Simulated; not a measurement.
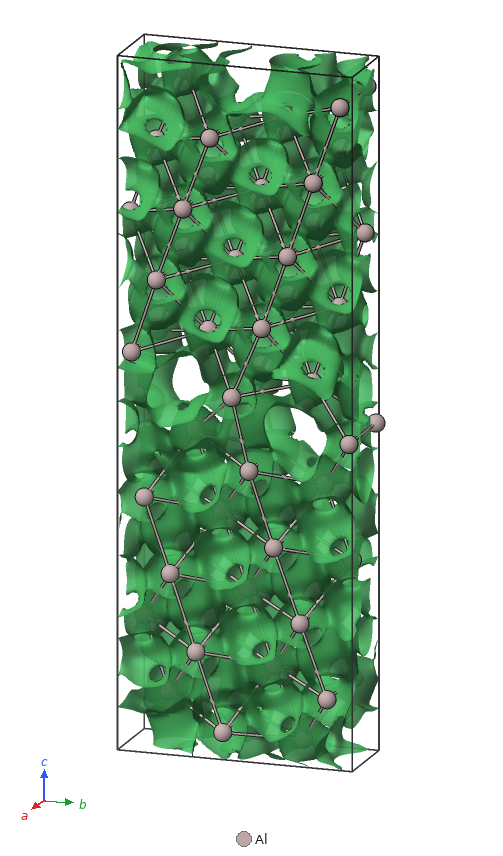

Figure. Al (interface cell). Isosurface of the ELF at 0.55 (green), seen slightly off an axis. Only the valence region is drawn (cores and ρ < 0.01 e/Å³ removed). Sticks mark near contacts.

Theory: DFT PBE, scalar-relativistic, plane waves, PAW.

```
Al
1.0
     2.85774    0.00000    0.00000
     0.00000    8.57322    0.00000
     0.00000    0.00000   24.93468
Al
36
Direct
  0.00000 0.44890 0.03903
  0.00000 0.89295 0.10042
  0.00000 0.22440 0.26081
  0.00000 0.66572 0.31184
  0.50000 0.16215 0.07503
  0.50000 0.60797 0.12615
  0.50000 0.38804 0.34243
  0.50000 0.82928 0.39345
  0.50000 0.73522 0.02281
  0.50000 0.05651 0.18203
  0.50000 0.49783 0.23306
  0.50000 0.94399 0.28787
  0.50000 0.27332 0.45485
  0.00000 0.33418 0.15144
  0.00000 0.77824 0.20600
  0.00000 0.11425 0.36772
  0.00000 0.56007 0.41885
  0.00000 0.98698 0.47108
  0.00000 0.94890 0.95486
  0.00000 0.39295 0.89347
  0.00000 0.72440 0.73308
  0.00000 0.16572 0.68205
  0.50000 0.66215 0.91886
  0.50000 0.10797 0.86774
  0.50000 0.88804 0.65146
  0.50000 0.32928 0.60044
  0.50000 0.23522 0.97108
  0.50000 0.55651 0.81186
  0.50000 0.99783 0.76083
  0.50000 0.44399 0.70602
  0.50000 0.77332 0.53904
  0.00000 0.83418 0.84245
  0.00000 0.27824 0.78789
  0.00000 0.61425 0.62617
  0.00000 0.06007 0.57504
  0.00000 0.48698 0.52281
```

> Describe the localisation domains.

The surface consists of one network that runs through the whole crystal, counted in one cell of 36 atoms. Regions shared between cells count once. There are no localised bonds or lone pairs at this value.

Values along some short contacts:
Al–Al (2.67 Å): the ELF peaks at about 0.85 between the atoms. Al–Al (2.76 Å): the ELF peaks at about 0.70 between the atoms.

> Does the calculation make it a metal, or give it a gap?

It is gapless in this calculation (a metal or semimetal).

The PBE cell relaxation behind this (36 atoms in its input) took 8.6 min of wall time on 4 threads of Intel Xeon at 2.5 GHz (Skylake/Cascade Lake), with a peak memory of 2.5 GiB. Launch command: `dft run input.yaml --threads 4 --pin off --max-ram 11264MiB --backend cpu --events-out ev --progress --plain --runs-dir out`. The host was shared with other jobs. The program was a development build.
